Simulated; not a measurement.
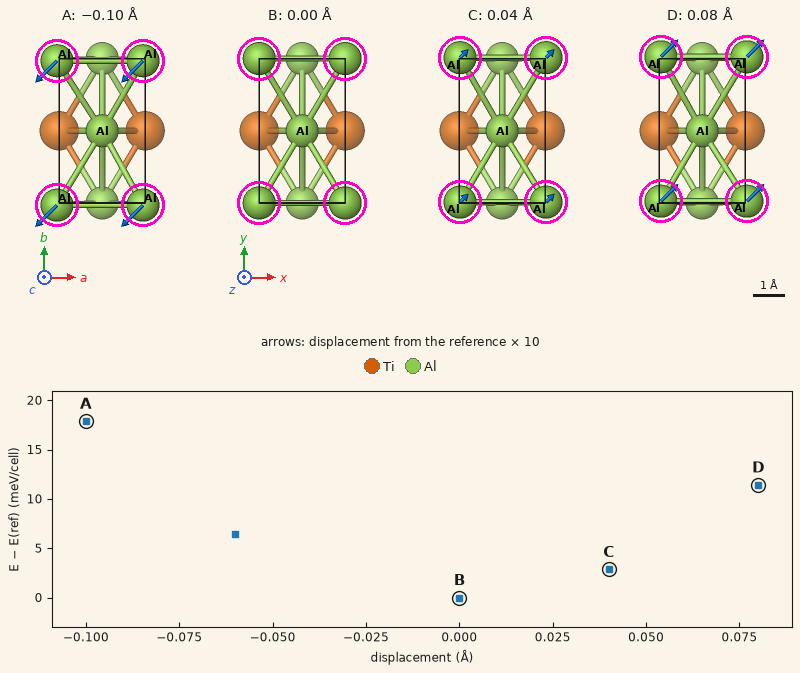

Energy scan for solid TiAl3 (Pmm2), in which an Al atom (one in each cell of 4 atoms) is moved along Cartesian [1 1 0], all else fixed. The lettered frames are marked on the plot. Style: ball-and-stick. Shown: the cell of the calculation, along the c axis. The ringed atoms are those of the scanned coordinate. Blue arrows: displacements from the reference.

Theory: DFT PBEsol, scalar-relativistic, plane waves, PAW. Set-up: plane-wave cutoff 420 eV; k-point mesh 18 × 10 × 10; occupations gaussian; smearing width 0.15 eV; no spin polarisation. Energies (free energies at the smearing named) are counted from the relaxed crystal.

Read off the main features of the energy profile.

Answer. The lowest computed point lies at the displacement 0.00 Å (0.0 meV/cell). A fit over the points gives a curvature at zero of about 3.6 eV/Å². At the highest point the shortest interatomic distance is 2.75 Å, against 2.78 Å in the reference. The distortion takes the space group from Pmm2 to P1.

Timing: 5 of the runs behind this (PBEsol single point; inputs of 4 atoms) took 28 to 78 s of wall time each (median 57 s), on one thread of Intel Xeon Platinum 8488C (Sapphire Rapids). The hosts were shared, and the program was a development build.
